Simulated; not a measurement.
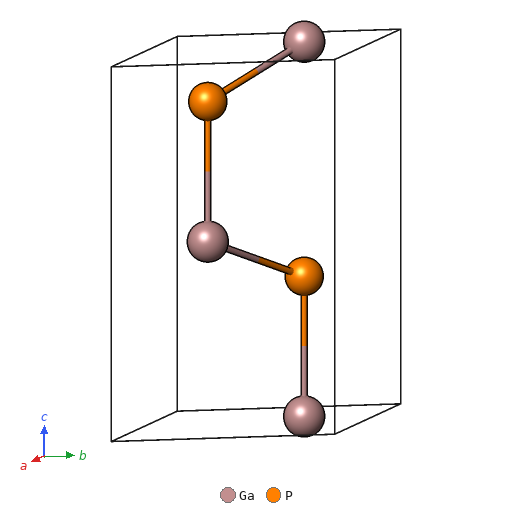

System: GaP, space group P6_3mc (No. 186). The picture shows the conventional cell.

The given structure:
```cif
data_structure
_symmetry_space_group_name_H-M 'P 1'
_symmetry_Int_Tables_number 1
_cell_length_a 3.8417
_cell_length_b 3.8417
_cell_length_c 6.3329
_cell_angle_alpha 90.000
_cell_angle_beta 90.000
_cell_angle_gamma 120.000
_cell_volume 80.94
loop_
_atom_site_label
_atom_site_type_symbol
_atom_site_fract_x
_atom_site_fract_y
_atom_site_fract_z
_atom_site_occupancy
Ga1 Ga 0.33333 0.66667 0.00005 1
Ga2 Ga 0.66667 0.33333 0.50005 1
P1 P 0.33333 0.66667 0.37395 1
P2 P 0.66667 0.33333 0.87395 1
```

Method: plane-wave DFT, no spin polarisation; energies at scaled volumes of the given cell, shape and fractions fixed, counted from the fit's minimum, third-order Birch-Murnaghan fit. Level: LDA.

- k mesh: 8×8×4
- occupations: Fermi–Dirac
- smearing width: 0.05 eV
- potentials: built-in PAW
- wave cutoff: 420 eV
- density cutoff: 1680 eV

Predict the energy and pressure against volume. The volume takes the values 19.02, 19.43, 19.83, 20.24, 20.64, 21.05, 21.45 Å³/atom.

A third-order Birch–Murnaghan fit gives V0 = 19.58 Å³/atom, B0 = 90 GPa and B′ = 4.5. The energy is 4.63 meV/atom at volume 19.02 Å³/atom and 42.60 meV/atom at 21.45 Å³/atom; the lowest computed point is at volume 19.43 Å³/atom (0.32 meV/atom), in a single well. The pressure falls from 2.75 GPa at volume 19.02 Å³/atom to −6.69 GPa at 21.45 Å³/atom, and changes sign near 19.58 Å³/atom.

| volume (Å³/atom) | energy (meV/atom) | pressure (GPa) |
| --- | --- | --- |
| 19.02 | 4.63 | 2.75 |
| 19.43 | 0.32 | 0.70 |
| 19.83 | 0.92 | −1.13 |
| 20.24 | 5.89 | −2.77 |
| 20.64 | 14.77 | −4.23 |
| 21.05 | 27.13 | −5.53 |
| 21.45 | 42.60 | −6.69 |

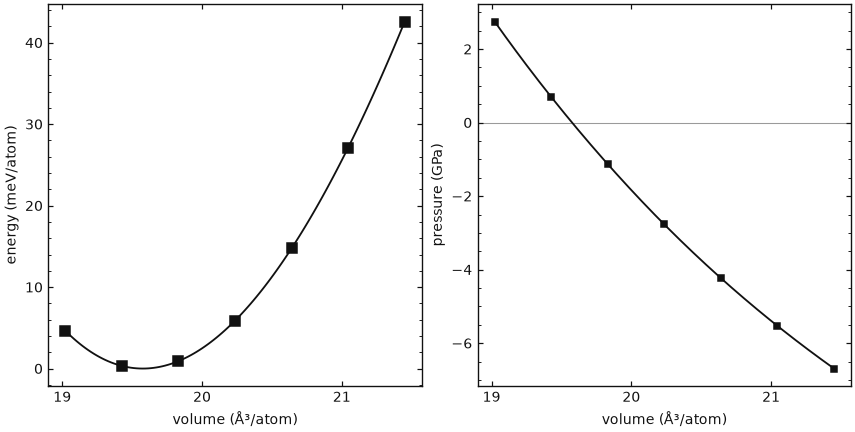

Note: shape and atomic fractions are frozen while scaling, which makes layered, chain and framework solids too stiff.

Cost: the LDA equation of state behind this (4 atoms in its input) took 22 s (wall time) on 2 threads of Arm Neoverse V1. The host was shared, so the time is rough. The program was a development build.
